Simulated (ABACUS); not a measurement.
# Energy of Sb along an even scaling of the cell

System: Sb (1 atom in the cell).
Method: Kohn-Sham DFT of a periodic cell, PBE, PseudoDojo NC SR 0.4.1 PBE standard, no spin polarisation (ABACUS 3.10.1).

The 7 runs differ only in the geometry, by an even scaling of the cell at fixed fractional positions. The structure derives from an entry of the Crystallography Open Database.

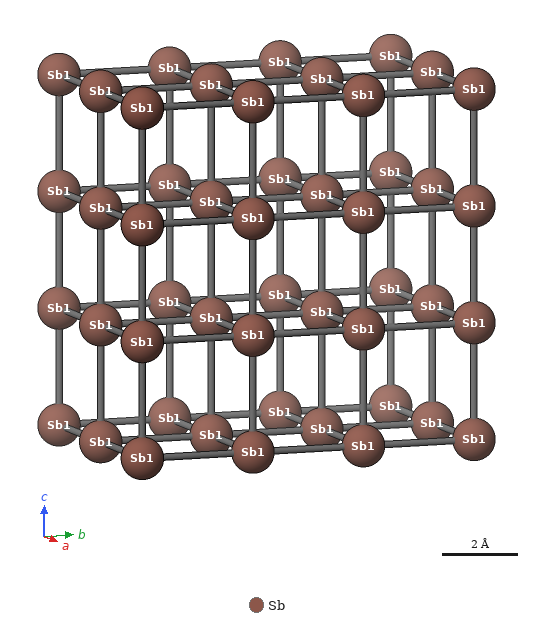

Figure 1. The structure of run 4 (ball-and-stick view of the cell of the calculation, repeated 2 × 3 × 3, seen slightly off an axis; atoms are numbered from 1 in the order of the input).

### Input of run 4
```
INPUT_PARAMETERS
suffix              Sb
calculation         scf
basis_type          pw
pseudo_dir          ./
symmetry            1
dft_functional      pbe
ecutwfc             81
pseudo_rcut         10
nspin               1
nbands              12
ks_solver           dav
smearing_method     fd
smearing_sigma      0.00367493
scf_thr             1e-08
scf_nmax            100
mixing_type         broyden
mixing_beta         0.7
cal_force           1
cal_stress          1
kpar                4
```

### File STRU of run 4
```
ATOMIC_SPECIES
Sb 121.7600 Sb.upf

LATTICE_CONSTANT
1.8897261246

LATTICE_VECTORS
3.1600000000 0.0000000000 0.0000000000
0.0000000000 3.1600000000 0.0000000000
0.0000000000 0.0000000000 3.1600000000

ATOMIC_POSITIONS
Direct

Sb
0.0
1
0.0000000000 0.0000000000 0.0000000000 1 1 1
```

### File KPT of run 4
```
K_POINTS
0
Gamma
8 8 8 0 0 0
```

Command:
```bash
OMP_NUM_THREADS=1 mpirun -np 4 abacus > log
```

Run 2 differs from it as follows:
```diff
-3.1600000000 0.0000000000 0.0000000000
-0.0000000000 3.1600000000 0.0000000000
-0.0000000000 0.0000000000 3.1600000000
+3.1172920620 0.0000000000 0.0000000000
+0.0000000000 3.1172920620 0.0000000000
+0.0000000000 0.0000000000 3.1172920620
```

### Results, with one run withheld

| run | volume per atom (Å³) | free energy per atom, from the lowest run given (meV) | pressure (GPa) |
| --- | --- | --- | --- |
| 1 | 29.661 | 0.00 | 1.03 |
| 2 | 30.292 | ? | ? |
| 3 | 30.923 | 0.83 | −1.31 |
| 4 | 31.554 | 7.69 | −2.29 |
| 5 | 32.186 | 18.21 | −3.16 |
| 6 | 32.817 | 31.95 | −3.93 |
| 7 | 33.448 | 48.56 | −4.61 |

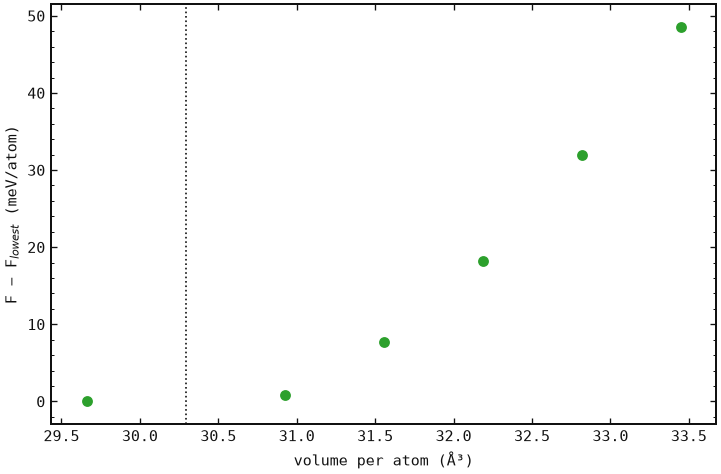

Figure 2. Free energy per atom of the runs given; the dotted line marks run 2.

Fit the runs given and predict run 2.

A cubic polynomial in V^(−2/3) (the Birch–Murnaghan form), fitted to the 6 runs given, misses them by under 0.01 meV per atom. With x = V^(−2/3) − 0.09979 Å⁻², it reads F = 10.155 − 7338.5 x + 1.0996e+06 x² + 4.3055e+06 x³ (meV per atom). At run 2 it gives −1.91 meV per atom, and the run itself gives −1.91. The slope of the fit gives a pressure −dF/dV of −0.13 GPa there, and the run prints −0.21 GPa. The two needn't agree exactly: the fit is approximate, and the printed stress carries an error of its own. The fit has its minimum at 30.223 Å³ per atom, where V d²F/dV² gives 57.2 GPa: the bulk modulus at this level, since symmetry fixes the shape and the positions.

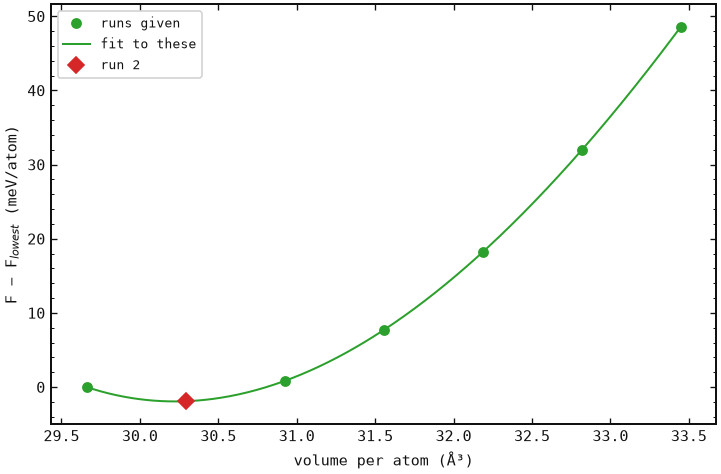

Figure 3. The fit and the withheld run.

### Some lines of the output (run 2)
```
[...]
                          Volume (Bohr^3) = 204.423
                             Volume (A^3) = 30.2923
 E_Fermi        0.7446022597         10.1308334757
 E_Fermi        0.7433369682         10.1136183016
 E_Fermi        0.7437421157         10.1191306168
 E_Fermi        0.7439992363         10.1226289210
 E_KS(sigma->0) -181.9049520636      -2474.9438424814
 E_Fermi        0.7440663893         10.1235425851
 final etot is -2474.9474357 eV
 EFERMI = 10.123542585 eV
 TOTAL-PRESSURE: -2.131930 KBAR
 !FINAL_ETOT_IS -2474.9474357093281469 eV
```

Cost: 7 timed runs behind this (PBE equation of state) needed 4.3 to 4.7 s of wall time each (median 4.5 s), on 4 MPI ranks of Intel Xeon Platinum 8259CL (Skylake/Cascade Lake). The hosts were shared with other jobs, which can slow a run.
